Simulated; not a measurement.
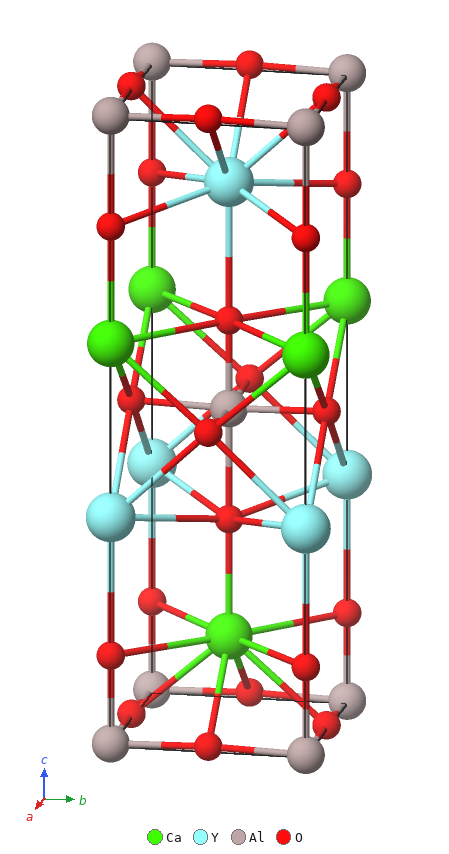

View from a general direction, drawn as a ball-and-stick model. The outline marks the conventional unit cell.

Edges and angles: a = 3.718 Å, b = 3.718 Å, c = 12.180 Å, α = 90.00°, β = 90.00°, γ = 90.00°.

Count the atoms and give the formula.

CaYAlO4. The cell holds 2 Ca, 2 Y, 2 Al, 8 O, counting shared atoms by their share.

Which Bravais lattice does it have?

Body-centred tetragonal.

How many neighbours does Al have, and of what kind?

Six O in a distorted octahedral arrangement at about 1.7 to 2.1 Å.

It goes back to a structure listed in the Materials Project. The cell was then strained or its atoms displaced on purpose. The program was used for an electronic-structure calculation on it.

At this level of theory the cell isn't at rest (force components up to 6.0 eV/Å), so its distances can differ from those at equilibrium, the more so the softer the solid.

Time and hardware: the PBE single point behind this (7 atoms in its input) needed 37 s (wall time) on one thread of Arm Neoverse V2, with a peak memory of 0.52 GiB. The host was shared, so the time is rough. The program was a development build.
